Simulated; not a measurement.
Run report: Mg₂Si, single-point calculation (part 1 of 2)

Mg₂Si (slab, 24 atoms in the cell), computed with DFT PBE+D3(BJ), scalar-relativistic, plane waves, PAW, no spin polarisation.

The structure derives from an entry of the Crystallography Open Database. It belongs to a series of runs on one base structure; here: the slab at its places in the relaxed adsorbed structure. Figures and captions count atoms from 1; the log counts them from 0 in places.

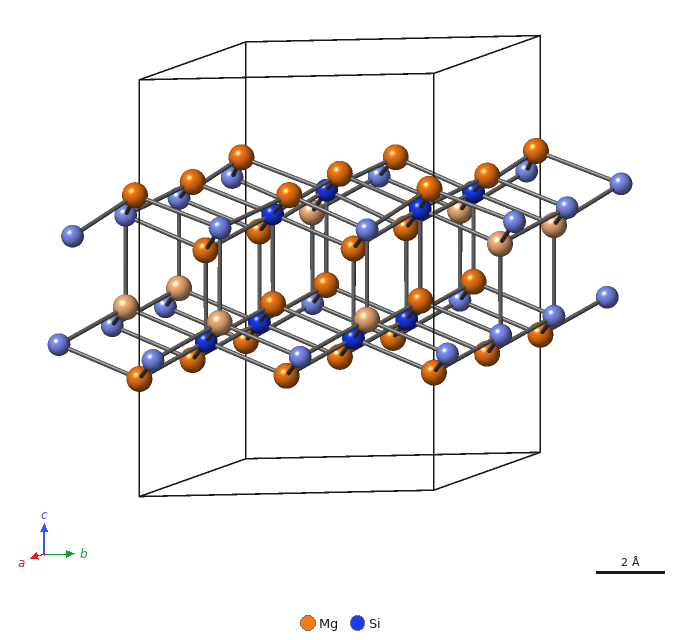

The input geometry (ball-and-stick view of the cell of the calculation, with the vacuum cut short, seen slightly off an axis; neighbours outside the cell are drawn fainter). Near neighbours in the crystal (not all of them lie inside the picture): Mg has 3 Si at 2.67 to 2.83 Å; Si has 7 Mg at 2.67 to 2.84 Å; Mg has 4 Si at 2.69 to 2.84 Å.

**Results in brief**

```csv
quantity,value
outcome,converged
electrons treated,192
free energy,−35869.8516 eV
"vacuum level above the Fermi level, top face",2.58 eV
"vacuum level above the Fermi level, bottom face",2.54 eV
Fermi energy,−0.085 eV
gap on the k-point mesh,0.56 eV
work function (upper face),2.58 eV
largest force (length of the vector),0.798 eV/Å
hardware,"4 threads of AMD EPYC (Zen 3), 24 GiB of memory available, shared host"
wall time,15 s (CPU time 53 s)
peak memory,3.9 GiB
```

**The input**
```yaml
crystal:
  lattice:
    - [8.8723031061, 0.0, 0.0]
    - [-4.4361515531, 7.68363988, 0.0]
    - [0.0, 0.0, 26.8147538633]
  atoms:
    - { symbol: Mg, position: [0.5, 0.5, 0.2983432196] }
    - { symbol: Mg, position: [0.5, 0.0, 0.2983432196] }
    - { symbol: Mg, position: [0.0, 0.5, 0.2983432196] }
    - { symbol: Mg, position: [0.0, 0.0, 0.2983432196] }
    - { symbol: Si, position: [0.3333333333, 0.1666666667, 0.3321128991] }
    - { symbol: Si, position: [0.3333333333, 0.6666666667, 0.3321128991] }
    - { symbol: Si, position: [0.8333333333, 0.1666666667, 0.3321128991] }
    - { symbol: Si, position: [0.8333333333, 0.6666666667, 0.3321128991] }
    - { symbol: Mg, position: [0.6666666667, 0.3333333333, 0.3658825786] }
    - { symbol: Mg, position: [0.6666666667, 0.8333333333, 0.3658825786] }
    - { symbol: Mg, position: [0.1666666667, 0.3333333333, 0.3658825786] }
    - { symbol: Mg, position: [0.1666666667, 0.8333333333, 0.3658825786] }
    - { symbol: Mg, position: [0.832837245, 0.6671656504, 0.4324729603] }
    - { symbol: Mg, position: [0.8348318207, 0.1647588475, 0.4342471067] }
    - { symbol: Mg, position: [0.3352435172, 0.6651784687, 0.4342564238] }
    - { symbol: Mg, position: [0.3332907115, 0.1666924339, 0.433991051] }
    - { symbol: Si, position: [0.666053062, 0.3317170209, 0.466551309] }
    - { symbol: Si, position: [0.6670877542, 0.8328887669, 0.4686628431] }
    - { symbol: Si, position: [0.1660114383, 0.3339919346, 0.4719731635] }
    - { symbol: Si, position: [0.1682853877, 0.8339142775, 0.4665600672] }
    - { symbol: Mg, position: [-0.0066125376, 0.5065798543, 0.5003252384] }
    - { symbol: Mg, position: [-0.0060697148, -0.0172042028, 0.5040105201] }
    - { symbol: Mg, position: [0.517202988, 0.5060444189, 0.5040225249] }
    - { symbol: Mg, position: [0.4997710981, 0.0002249252, 0.497740489] }
basis:
  ecutwfc: 420
kpoints:
  mp_grid: { grid: [2, 2, 1] }
hamiltonian:
  xc: pbe
  dispersion: d3bj
scf:
  occupations: { method: gaussian, width: 0.05 }
output:
  forces: true
  eigenvalues: true
  write_density: true
  volumetric_format: npy
efield:
  axis: 3
  dipole_correction: true
  ramp_width: 0.04
```

Launch command:
```bash
dft run input.yaml --threads 4 --pin off --max-ram 10240MiB --backend cpu --events-out ev --progress --plain --runs-dir out
```

**Log**
```
Engine: dft, x86_64-unknown-linux-gnu
Pseudopotentials: kind: paw
Pseudopotential: Mg, paw, valence charge 10, recommended cutoff 420 eV (normal), Mg.paw
Pseudopotential: Si, paw, valence charge 4, recommended cutoff 420 eV (normal), Si.paw
Functional definition: PBE
  parameter kappa = 0.804
  parameter beta = 0.06672455060314922
  exchange = pbe_x(kappa = kappa, mu = beta*pi^2/3)
  correlation = pbe_c(beta = beta)
Crystal: 24 atoms, lattice volume = 1828.004 Å³
Basis set: ecut = 420 eV, 35711 PW (Γ), exchange–correlation on 120×120×360 points (8 copies of the dense FFT grid, shifted against one another)
Bands: 120, of which v1, the nominal top of the filled ones, is band 96 counted from 1 (95 counted from 0)
Symmetry: 1 space group operations
Space group: P1 (ITA 1), of the structure as read, at distance tolerance 1.2e-4 Å
k-points: 4
Non-local potential: Mg, projectors of the file, l = 0: 3, l = 1: 2, l = 2: 1
Non-local potential: Si, projectors of the file, l = 0: 2, l = 1: 2, l = 2: 2
PAW form: soft (Blöchl's): semilocal exchange-correlation on the pseudo side does not see the compensation charge
PAW one-centre angular grid: Mg, 110 points (default); XC on 64 Gauss nodes
PAW one-centre angular grid: Si, 110 points (default); XC on 64 Gauss nodes
Initial density: superposition of atomic densities (neutral atoms: chi_scale 0, normalization atom), corrected by the library's trained network
Initial wavefunctions: pseudopotential atomic-orbital guess
Functional: x = pbe(κ = 0.804, μ = 0.2195149727645171), c = pbe(β = 0.06672455060314922)
SCF iter   1: F=—  HF=-35869.849837 eV  |F-HF|=—  |Δ(HF+E_count)|=         —  Δρ=1.33e-3  dr2=7.38e-2  ethr=1.77e-3  p=-0.019 e·Å  D=-1.92e-3 V/Å  ΔV_dip=0.05 eV  dr2_dipole=5.12e-6  V_vac-E_F(+/−)=2.52/2.47 eV  ⟨swp⟩=12.2  Hψ=2324  notcnv=0  defer=4
efield: sawtooth ramp at fractional position 0.8812 (placed from the atoms, in the widest stretch of the axis that holds none; the zero of the levels goes with the place), width 0.0400; the density the first Hamiltonian is built on has a dipole p = -0.019 e·Å; the dipole correction subtracts the counter field D = -1.92e-3 V/Å, which shifts the + side's vacuum level by +0.05 eV against the − side's; the planar-averaged density in the ramp window peaks in size at 5.2e-7 e/Å³
preconditioner: auto → Resta (q_TF=auto, 1.874 Å⁻¹)  ε∞=2.5  [insulator: Δε(μ)=0.543 eV  Ē_g=5.732 eV  σ=0.050 eV  W_gap=1.00  n_scr=212 (ndim 8)  ℏωp=6.9 eV  f_vac=0.655  D(μ)=0.00/eV (n_scr^D=0)  ε∞_Penn≈2.5  vacuum switching on, ρ_ref=2.4e-3 e/Å³]
SCF iter   2: F=—  HF=-35869.849889 eV  |F-HF|=—  |Δ(HF+E_count)|=   5.21e-5  Δρ=6.71e-4  dr2=1.97e-2  ethr=3.84e-5  p=-0.022 e·Å  D=-2.13e-3 V/Å  ΔV_dip=0.06 eV  dr2_dipole=9.97e-5  V_vac-E_F(+/−)=2.58/2.52 eV  ⟨swp⟩=2.2  Hψ=722  notcnv=0  defer=55
SCF iter   3: F=—  HF=-35869.852226 eV  |F-HF|=—  |Δ(HF+E_count)|=   2.34e-3  Δρ=2.42e-4  dr2=1.31e-2  ethr=1.03e-5  p=0.000 e·Å  D=3.04e-6 V/Å  ΔV_dip=-0.00 eV  dr2_dipole=2.42e-3  V_vac-E_F(+/−)=2.54/2.54 eV  ⟨swp⟩=2.0  Hψ=590  notcnv=0  defer=55
SCF iter   4: F=—  HF=-35869.851438 eV  |F-HF|=—  |Δ(HF+E_count)|=   7.88e-4  Δρ=1.35e-4  dr2=4.81e-3  ethr=6.82e-6  p=-0.034 e·Å  D=-3.33e-3 V/Å  ΔV_dip=0.09 eV  dr2_dipole=1.81e-3  V_vac-E_F(+/−)=2.61/2.52 eV  ⟨swp⟩=2.0  Hψ=507  notcnv=0  defer=55
SCF iter   5: F=—  HF=-35869.851258 eV  |F-HF|=—  |Δ(HF+E_count)|=   1.80e-4  Δρ=7.95e-5  dr2=8.12e-4  ethr=2.50e-6  p=-0.015 e·Å  D=-1.52e-3 V/Å  ΔV_dip=0.04 eV  dr2_dipole=4.39e-5  V_vac-E_F(+/−)=2.59/2.55 eV  ⟨swp⟩=2.0  Hψ=484  notcnv=0  defer=55
SCF iter   6: F=—  HF=-35869.851256 eV  |F-HF|=—  |Δ(HF+E_count)|=   1.96e-6  Δρ=3.76e-5  dr2=9.17e-5  ethr=4.23e-7  p=-0.017 e·Å  D=-1.71e-3 V/Å  ΔV_dip=0.05 eV  dr2_dipole=6.86e-7  V_vac-E_F(+/−)=2.59/2.54 eV  ⟨swp⟩=2.0  Hψ=493  notcnv=0  defer=55
SCF iter   7: F=—  HF=-35869.851598 eV  |F-HF|=—  |Δ(HF+E_count)|=   3.42e-4  Δρ=1.06e-5  dr2=8.95e-6  ethr=4.78e-8  p=-0.017 e·Å  D=-1.73e-3 V/Å  ΔV_dip=0.05 eV  dr2_dipole=2.70e-7  V_vac-E_F(+/−)=2.59/2.54 eV  ⟨swp⟩=2.0  Hψ=600  notcnv=0  defer=56
SCF iter   8: F=—  HF=-35869.851602 eV  |F-HF|=—  |Δ(HF+E_count)|=   4.53e-6  Δρ=3.40e-6  dr2=5.79e-7  ethr=4.66e-9  p=-0.018 e·Å  D=-1.73e-3 V/Å  ΔV_dip=0.05 eV  dr2_dipole=1.99e-8  V_vac-E_F(+/−)=2.59/2.54 eV  ⟨swp⟩=2.0  Hψ=528  notcnv=0  defer=56
SCF iter   9: F=-35869.851603 eV  HF=-35869.851603 eV  |F-HF|=1.00e-8  |Δ(HF+E_count)|=   5.64e-7  Δρ=1.19e-6  dr2=9.10e-8  ethr=5.21e-11  p=-0.018 e·Å  D=-1.74e-3 V/Å  ΔV_dip=0.05 eV  dr2_dipole=1.49e-9  V_vac-E_F(+/−)=2.58/2.54 eV  ⟨swp⟩=34.0  Hψ=2850  notcnv=0
SCF 1 converged in 9 iterations: F = -35869.851603 eV  dr2 = 9.10e-8
  greatest PAW one-centre occupation: 1.000 electrons in one spin orbital (limit 2), on the Mg atom at site 12 (counted from 0), in its partial waves of l = 0
SCF converged after 9 iterations
Free energy (F): -35869.851603 eV
Harris-Foulkes:  -35869.851603 eV  (|F-HF|=1.00e-8)
Internal energy: -35869.851603 eV  (E = F + TS)
E sigma→0 (E₀):  -35869.851603 eV
Fermi energy:    -0.085330 eV
Dipole field:    D = -0.001721 V/Å  (p = -0.017390 e·Å, saw-weighted, corrected)
Work function:   Φ+ = 2.5845 eV   Φ− = 2.5383 eV
Levels:          The Fermi level and band energies are counted from a zero that moves with the ramp; work functions are not
--- Per-component energies (eV) ---
  E_band       = -6850.349226
  E_kinetic    = 1517.103972
  E_local      = -146134.649133  (includes V_loc(G=0)·N_el)
  E_nonlocal   = 1736.472903
  E_hartree    = 68730.105646
  E_xc         = -894.194226
  E_vxc        = -957.736841  (∫ρ·V_xc dr)
  E_paw        = -8782.339878  (= ΣΔE_a)
  E_vpaw       = -471.708559  (= ΣTr[D̂ρ^β])
  E_aug_tail   = 0.000018  (compensation charges beyond the density's cutoff)
  E_efield     = 0.000015  (sawtooth field / dipole correction)
  E_vefield    = -0.010985  (∫n·V_field dr)
  E_ewald      = 47962.787548
  E_disp       = -5.138467  (pairwise vdW)
  E_smearing   = -0.000000  (= −TS)
  E_closure    = 0.000000  (closes the sum)
  Σ components = -35869.851603   (vs F -35869.851603, Δ=0.00e0)
--- Forces (eV/Å), atoms counted from 1 ---
  atom   1  Mg    -0.00081177    -0.00767383     0.52028307
  atom   2  Mg    -0.00511947     0.00285016     0.51082724
  atom   3  Mg    -0.00025127     0.00025355     0.53243636
  atom   4  Mg     0.00635698     0.00448745     0.52024283
  atom   5  Si    -0.00142984     0.00072391    -0.50409821
  atom   6  Si     0.01032549     0.00485510    -0.46824785
  atom   7  Si     0.00098468    -0.01138511    -0.46855596
  atom   8  Si    -0.00487386     0.00288222    -0.57767065
  atom   9  Mg     0.00450103    -0.01445985    -0.09990253
  atom  10  Mg    -0.00039145     0.00001319    -0.03188404
  atom  11  Mg     0.00738300    -0.00400564     0.20628576
  atom  12  Mg     0.01495802     0.00314250    -0.09945429
  atom  13  Mg    -0.00823086     0.00456809    -0.01005176
  atom  14  Mg     0.21088576     0.12913446     0.12710767
  atom  15  Mg    -0.00620355    -0.24810991     0.12591628
  atom  16  Mg    -0.29621772     0.17088205     0.11184115
  atom  17  Si     0.00964602     0.06981782     0.45465967
  atom  18  Si     0.05665006    -0.03214289     0.34111055
  atom  19  Si     0.13733075    -0.07965033     0.28747321
  atom  20  Si    -0.05726147    -0.04212555     0.45394794
  atom  21  Mg     0.36810006    -0.21260245    -0.43900439
  atom  22  Mg    -0.02879659     0.49600635    -0.62387819
  atom  23  Mg    -0.44436990    -0.22242456    -0.62457371
  atom  24  Mg     0.02683788    -0.01503846    -0.24486149
  max |Σ_I F_I| component: 5.13e-5 eV/Å
--- Band table (eV) ---
```
